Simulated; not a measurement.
# Run report: ZrN, geometry relaxation (part 1 of 3)

- system: ZrN (slab, 24 atoms in the cell)
- method: DFT PBE+D3(BJ), scalar-relativistic, plane waves, PAW, no spin polarisation

The structure derives from an entry of the Crystallography Open Database. The input holds or restrains some coordinates. It belongs to a series of runs on one base structure; here: clean slab, lower planes held.

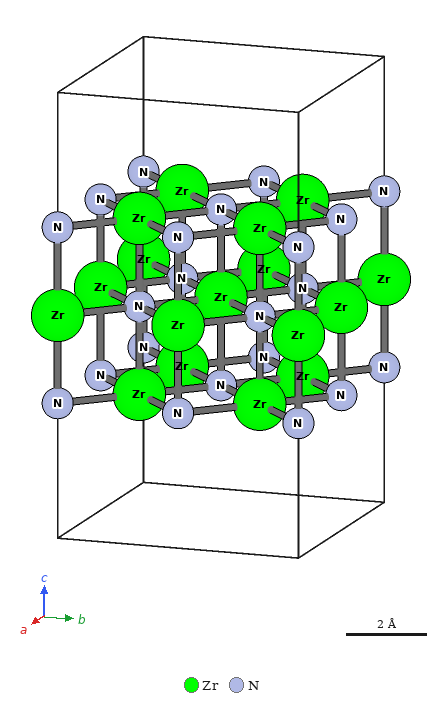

The starting structure (ball-and-stick view of the cell of the calculation, with the vacuum cut short, seen slightly off an axis). An atom can appear more than once, as a periodic image. Near neighbours in the periodic cell (some may lie outside the picture): Zr has 5 N at 2.28 Å; N has 5 Zr at 2.28 Å; Zr has 6 N at 2.28 Å; N has 6 Zr at 2.28 Å.

**Input file**
```yaml
crystal:
  lattice:
    - [6.4475937667, 0.0, 0.0]
    - [0.0, 6.4475937667, 0.0]
    - [0.0, 0.0, 20.5591372748]
  atoms:
    - { symbol: Zr, position: [0.25, 0.25, 0.3891213864] }
    - { symbol: Zr, position: [0.25, 0.75, 0.3891213864] }
    - { symbol: Zr, position: [0.75, 0.25, 0.3891213864] }
    - { symbol: Zr, position: [0.75, 0.75, 0.3891213864] }
    - { symbol: "N", position: [0.5, 0.5, 0.3891213864] }
    - { symbol: "N", position: [0.5, 0.0, 0.3891213864] }
    - { symbol: "N", position: [0.0, 0.5, 0.3891213864] }
    - { symbol: "N", position: [0.0, 0.0, 0.3891213864] }
    - { symbol: Zr, position: [0.5, 0.5, 0.5] }
    - { symbol: Zr, position: [0.5, 0.0, 0.5] }
    - { symbol: Zr, position: [0.0, 0.5, 0.5] }
    - { symbol: Zr, position: [0.0, 0.0, 0.5] }
    - { symbol: "N", position: [0.75, 0.75, 0.5] }
    - { symbol: "N", position: [0.75, 0.25, 0.5] }
    - { symbol: "N", position: [0.25, 0.75, 0.5] }
    - { symbol: "N", position: [0.25, 0.25, 0.5] }
    - { symbol: Zr, position: [0.75, 0.75, 0.6108786136] }
    - { symbol: Zr, position: [0.75, 0.25, 0.6108786136] }
    - { symbol: Zr, position: [0.25, 0.75, 0.6108786136] }
    - { symbol: Zr, position: [0.25, 0.25, 0.6108786136] }
    - { symbol: "N", position: [0.0, 0.0, 0.6108786136] }
    - { symbol: "N", position: [0.0, 0.5, 0.6108786136] }
    - { symbol: "N", position: [0.5, 0.0, 0.6108786136] }
    - { symbol: "N", position: [0.5, 0.5, 0.6108786136] }
basis:
  ecutwfc: 420
kpoints:
  mp_grid: { grid: [3, 3, 1] }
hamiltonian:
  xc: pbe
  dispersion: d3bj
scf:
  occupations: { method: gaussian, width: 0.1 }
output:
  forces: true
  eigenvalues: true
relax:
  adjacent_minimum: "off"
  f_tol: 0.03
  max_steps: 70
  constraints: [{ sites: [0, 1, 2, 3, 4, 5, 6, 7] }]
efield:
  axis: 3
  dipole_correction: true
  ramp_width: 0.04
```

Command:
```bash
dft run input.yaml --threads 4 --pin off --max-ram 10240MiB --backend cpu --events-out ev --progress --plain --runs-dir out
```

**The program's output**
```
Engine: dft, aarch64-unknown-linux-gnu
Pseudopotentials: kind: paw
Pseudopotential: Zr, paw, valence charge 12, recommended cutoff 420 eV (normal), Zr.paw
Pseudopotential: N, paw, valence charge 5, recommended cutoff 420 eV (normal), N.paw
Functional definition: PBE
  parameter kappa = 0.804
  parameter beta = 0.06672455060314922
  exchange = pbe_x(kappa = kappa, mu = beta*pi^2/3)
  correlation = pbe_c(beta = beta)
Crystal: 24 atoms, lattice volume = 854.673 Å³
Basis set: ecut = 420 eV, 16633 PW (Γ), exchange–correlation on 90×90×288 points (8 copies of the dense FFT grid, shifted against one another)
Bands: 126, of which v1, the nominal top of the filled ones, is band 102 counted from 1 (101 counted from 0)
Symmetry: 32 space group operations
k-points: 3 of 9
Non-local potential: Zr, projectors of the file, l = 0: 3, l = 1: 2, l = 2: 2, l = 3: 2
Non-local potential: N, projectors of the file, l = 0: 2, l = 1: 2, l = 2: 1
PAW form: soft (Blöchl's): semilocal exchange-correlation on the pseudo side does not see the compensation charge
PAW one-centre angular grid: Zr, 590 points (default); XC on 64 Gauss nodes
PAW one-centre angular grid: N, 110 points (default); XC on 64 Gauss nodes
Initial density: superposition of atomic densities (neutral atoms: chi_scale 0, normalization atom), corrected by the library's trained network
Initial wavefunctions: pseudopotential atomic-orbital guess
Functional: x = pbe(κ = 0.804, μ = 0.2195149727645171), c = pbe(β = 0.06672455060314922)
SCF iter   1: F=—  HF=-54854.593248 eV  |F-HF|=—  |Δ(HF+E_count)|=         —  Δρ=2.21e-3  dr2=8.25e-2  ethr=1.77e-3  p=0.000 e·Å  D=4.55e-14 V/Å  ΔV_dip=-0.00 eV  dr2_dipole=5.11e-9  V_vac-E_F(+/−)=2.66/2.66 eV  ⟨swp⟩=12.3  Hψ=1889  notcnv=0
efield: sawtooth ramp at fractional position 0.9800 (placed from the atoms, in the widest stretch of the axis that holds none; the zero of the levels goes with the place), width 0.0400; the density the first Hamiltonian is built on has a dipole p = 0.000 e·Å; the dipole correction subtracts the counter field D = 4.55e-14 V/Å, which shifts the + side's vacuum level by -0.00 eV against the − side's; the planar-averaged density in the ramp window peaks in size at 6.0e-5 e/Å³
preconditioner: auto → LDOS  [insulator: Δε(μ)=0.157 eV  Ē_g=8.119 eV  σ=0.100 eV  W_gap=0.73  n_scr=130 (ndim 8)  ℏωp=13.2 eV  f_vac=0.588  D(μ)=7.04/eV (n_scr^D=26)  ε∞_Penn≈3.6  β→1.0]
SCF iter   2: F=—  HF=-54854.613348 eV  |F-HF|=—  |Δ(HF+E_count)|=   2.01e-2  Δρ=1.61e-3  dr2=4.56e-2  ethr=4.04e-5  p=-0.000 e·Å  D=-2.34e-6 V/Å  ΔV_dip=0.00 eV  dr2_dipole=2.80e-8  V_vac-E_F(+/−)=2.71/2.71 eV  ⟨swp⟩=2.7  Hψ=749  notcnv=0  defer=17
SCF iter   3: F=—  HF=-54854.605409 eV  |F-HF|=—  |Δ(HF+E_count)|=   7.94e-3  Δρ=3.74e-4  dr2=1.40e-3  ethr=2.23e-5  p=-0.000 e·Å  D=-1.13e-6 V/Å  ΔV_dip=0.00 eV  dr2_dipole=4.28e-12  V_vac-E_F(+/−)=2.72/2.72 eV  ⟨swp⟩=2.0  Hψ=584  notcnv=0  defer=17
SCF iter   4: F=—  HF=-54854.605755 eV  |F-HF|=—  |Δ(HF+E_count)|=   3.46e-4  Δρ=1.53e-4  dr2=2.20e-4  ethr=6.87e-7  p=0.000 e·Å  D=5.14e-8 V/Å  ΔV_dip=-0.00 eV  dr2_dipole=2.06e-10  V_vac-E_F(+/−)=2.72/2.72 eV  ⟨swp⟩=3.0  Hψ=688  notcnv=0  defer=10
SCF iter   5: F=—  HF=-54854.605813 eV  |F-HF|=—  |Δ(HF+E_count)|=   5.80e-5  Δρ=4.39e-5  dr2=4.19e-5  ethr=1.08e-7  p=0.000 e·Å  D=2.60e-7 V/Å  ΔV_dip=-0.00 eV  dr2_dipole=5.70e-12  V_vac-E_F(+/−)=2.72/2.72 eV  ⟨swp⟩=2.7  Hψ=578  notcnv=0  defer=10
SCF iter   6: F=-54854.605818 eV  HF=-54854.605819 eV  |F-HF|=3.58e-7  |Δ(HF+E_count)|=   5.51e-6  Δρ=1.13e-5  dr2=2.92e-6  ethr=1.10e-8  p=0.000 e·Å  D=1.21e-7 V/Å  ΔV_dip=-0.00 eV  dr2_dipole=2.17e-12  V_vac-E_F(+/−)=2.71/2.71 eV  ⟨swp⟩=26.3  Hψ=1908  notcnv=0
SCF 1 converged in 6 iterations: F = -54854.605818 eV  dr2 = 2.92e-6
  greatest PAW one-centre occupation: 0.996 electrons in one spin orbital (limit 2), on the Zr atom at site 11 (counted from 0), in its partial waves of l = 0
relax step   1: F+E_penalty+E_count = -54854.60581825 eV  Δ(F+E_penalty+E_count) = +0.000e0 eV  max|allowed force component| = 1.595e0 eV/Å  Δτ_max = 0.0000 Å  (6 SCF iters, dr2 threshold 2.25e-5 eV, accepted)
Initial density: handed on by an earlier stage of this run
Initial wavefunctions: those handed on with the density
iter 1 solved again at ethr=7.60e-4 eV; its pass at ethr=3.10e-3 eV (dr2=1.55e0 eV) is discarded
SCF iter   1: F=—  HF=-54855.188637 eV  |F-HF|=—  |Δ(HF+E_count)|=         —  Δρ=7.63e-3  dr2=1.57e0  ethr=7.60e-4  p=-0.000 e·Å  D=-4.94e-9 V/Å  ΔV_dip=0.00 eV  dr2_dipole=2.83e-1  V_vac-E_F(+/−)=2.69/2.69 eV  ⟨swp⟩=1.0  Hψ=1441  notcnv=0  defer=27
efield: sawtooth ramp at fractional position 0.9800 (handed on by an earlier solve), width 0.0400; the density the first Hamiltonian is built on has a dipole p = -0.000 e·Å; the dipole correction subtracts the counter field D = -4.94e-9 V/Å, which shifts the + side's vacuum level by +0.00 eV against the − side's; the planar-averaged density in the ramp window peaks in size at 5.0e-6 e/Å³
preconditioner: auto → LDOS  [insulator: Δε(μ)=0.124 eV  Ē_g=8.271 eV  σ=0.100 eV  W_gap=0.61  n_scr=130 (ndim 8)  ℏωp=13.2 eV  f_vac=0.596  D(μ)=9.95/eV (n_scr^D=48)  ε∞_Penn≈3.5  β→1.0]
SCF iter   2: F=—  HF=-54855.152284 eV  |F-HF|=—  |Δ(HF+E_count)|=   3.64e-2  Δρ=5.98e-3  dr2=4.69e-1  ethr=7.60e-4  p=0.042 e·Å  D=8.85e-3 V/Å  ΔV_dip=-0.18 eV  dr2_dipole=4.86e-2  V_vac-E_F(+/−)=2.43/2.61 eV  ⟨swp⟩=2.3  Hψ=531  notcnv=0  defer=27
SCF iter   3: F=—  HF=-54855.111284 eV  |F-HF|=—  |Δ(HF+E_count)|=   4.10e-2  Δρ=3.95e-3  dr2=1.72e-1  ethr=2.30e-4  p=0.048 e·Å  D=1.02e-2 V/Å  ΔV_dip=-0.21 eV  dr2_dipole=7.15e-4  V_vac-E_F(+/−)=2.44/2.65 eV  ⟨swp⟩=2.0  Hψ=629  notcnv=0  defer=36
SCF iter   4: F=—  HF=-54855.078301 eV  |F-HF|=—  |Δ(HF+E_count)|=   3.30e-2  Δρ=5.30e-4  dr2=3.85e-3  ethr=8.44e-5  p=0.054 e·Å  D=1.14e-2 V/Å  ΔV_dip=-0.23 eV  dr2_dipole=1.48e-4  V_vac-E_F(+/−)=2.42/2.66 eV  ⟨swp⟩=2.0  Hψ=529  notcnv=0  defer=36
SCF iter   5: F=—  HF=-54855.077528 eV  |F-HF|=—  |Δ(HF+E_count)|=   7.74e-4  Δρ=1.74e-4  dr2=3.84e-4  ethr=1.89e-6  p=0.063 e·Å  D=1.33e-2 V/Å  ΔV_dip=-0.27 eV  dr2_dipole=1.51e-4  V_vac-E_F(+/−)=2.40/2.67 eV  ⟨swp⟩=2.0  Hψ=554  notcnv=0  defer=38
SCF iter   6: F=-54855.077445 eV  HF=-54855.077506 eV  |F-HF|=6.09e-5  |Δ(HF+E_count)|=   2.18e-5  Δρ=4.01e-5  dr2=5.14e-5  ethr=4.90e-8  p=0.067 e·Å  D=1.42e-2 V/Å  ΔV_dip=-0.29 eV  dr2_dipole=4.69e-5  V_vac-E_F(+/−)=2.39/2.68 eV  ⟨swp⟩=24.7  Hψ=2316  notcnv=0
SCF 2 converged in 6 iterations: F = -54855.077445 eV  dr2 = 5.14e-5
relax step   2: F+E_penalty+E_count = -54855.07744514 eV  Δ(F+E_penalty+E_count) = -4.716e-1 eV  max|allowed force component| = 9.221e-1 eV/Å  Δτ_max = 0.1959 Å  (6 SCF iters, dr2 threshold 1.00e-4 eV, accepted)
SCF iter   1: F=—  HF=-54855.259301 eV  |F-HF|=—  |Δ(HF+E_count)|=         —  Δρ=3.08e-3  dr2=8.36e-1  ethr=5.93e-4  p=0.067 e·Å  D=1.42e-2 V/Å  ΔV_dip=-0.29 eV  dr2_dipole=3.14e-1  V_vac-E_F(+/−)=2.38/2.67 eV  ⟨swp⟩=3.0  Hψ=668  notcnv=0  defer=40
efield: sawtooth ramp at fractional position 0.9800 (handed on by an earlier solve), width 0.0400; the density the first Hamiltonian is built on has a dipole p = 0.067 e·Å; the dipole correction subtracts the counter field D = 1.42e-2 V/Å, which shifts the + side's vacuum level by -0.29 eV against the − side's; the planar-averaged density in the ramp window peaks in size at 6.2e-6 e/Å³
preconditioner: auto → LDOS  [insulator: Δε(μ)=0.139 eV  Ē_g=8.212 eV  σ=0.100 eV  W_gap=0.67  n_scr=130 (ndim 8)  ℏωp=13.2 eV  f_vac=0.590  D(μ)=7.01/eV (n_scr^D=26)  ε∞_Penn≈3.6  β→1.0]
SCF iter   2: F=—  HF=-54855.269124 eV  |F-HF|=—  |Δ(HF+E_count)|=   9.82e-3  Δρ=3.18e-3  dr2=7.57e-1  ethr=4.10e-4  p=0.079 e·Å  D=1.68e-2 V/Å  ΔV_dip=-0.34 eV  dr2_dipole=1.96e-1  V_vac-E_F(+/−)=2.37/2.72 eV  ⟨swp⟩=2.0  Hψ=593  notcnv=0  defer=40
SCF iter   3: F=—  HF=-54855.218769 eV  |F-HF|=—  |Δ(HF+E_count)|=   5.04e-2  Δρ=4.49e-4  dr2=7.00e-3  ethr=3.71e-4  p=0.077 e·Å  D=1.63e-2 V/Å  ΔV_dip=-0.33 eV  dr2_dipole=1.56e-3  V_vac-E_F(+/−)=2.38/2.71 eV  ⟨swp⟩=2.0  Hψ=480  notcnv=0  defer=40
SCF iter   4: F=—  HF=-54855.217071 eV  |F-HF|=—  |Δ(HF+E_count)|=   1.70e-3  Δρ=3.24e-4  dr2=1.40e-3  ethr=3.43e-6  p=0.077 e·Å  D=1.62e-2 V/Å  ΔV_dip=-0.33 eV  dr2_dipole=2.67e-4  V_vac-E_F(+/−)=2.38/2.71 eV  ⟨swp⟩=3.0  Hψ=637  notcnv=0  defer=40
SCF iter   5: F=—  HF=-54855.216885 eV  |F-HF|=—  |Δ(HF+E_count)|=   1.87e-4  Δρ=7.52e-5  dr2=2.00e-4  ethr=6.86e-7  p=0.077 e·Å  D=1.64e-2 V/Å  ΔV_dip=-0.34 eV  dr2_dipole=1.17e-4  V_vac-E_F(+/−)=2.38/2.72 eV  ⟨swp⟩=2.0  Hψ=499  notcnv=0  defer=40
SCF iter   6: F=-54855.216793 eV  HF=-54855.216875 eV  |F-HF|=8.24e-5  |Δ(HF+E_count)|=   9.18e-6  Δρ=2.44e-5  dr2=5.24e-5  ethr=2.61e-8  p=0.078 e·Å  D=1.66e-2 V/Å  ΔV_dip=-0.34 eV  dr2_dipole=3.99e-5  V_vac-E_F(+/−)=2.38/2.72 eV  ⟨swp⟩=20.3  Hψ=2351  notcnv=0
SCF 3 converged in 6 iterations: F = -54855.216793 eV  dr2 = 5.24e-5
relax step   3: F+E_penalty+E_count = -54855.21679312 eV  Δ(F+E_penalty+E_count) = -1.393e-1 eV  max|allowed force component| = 1.237e-1 eV/Å  Δτ_max = 0.0388 Å  (6 SCF iters, dr2 threshold 5.31e-5 eV, accepted)
```

A run of the PBE+D3(BJ) relaxation behind this (24 atoms in its input) needed 45 s of wall time on 4 threads of Arm Neoverse V2, with a peak memory of 1.6 GiB. The host was shared, and the program was a development build.
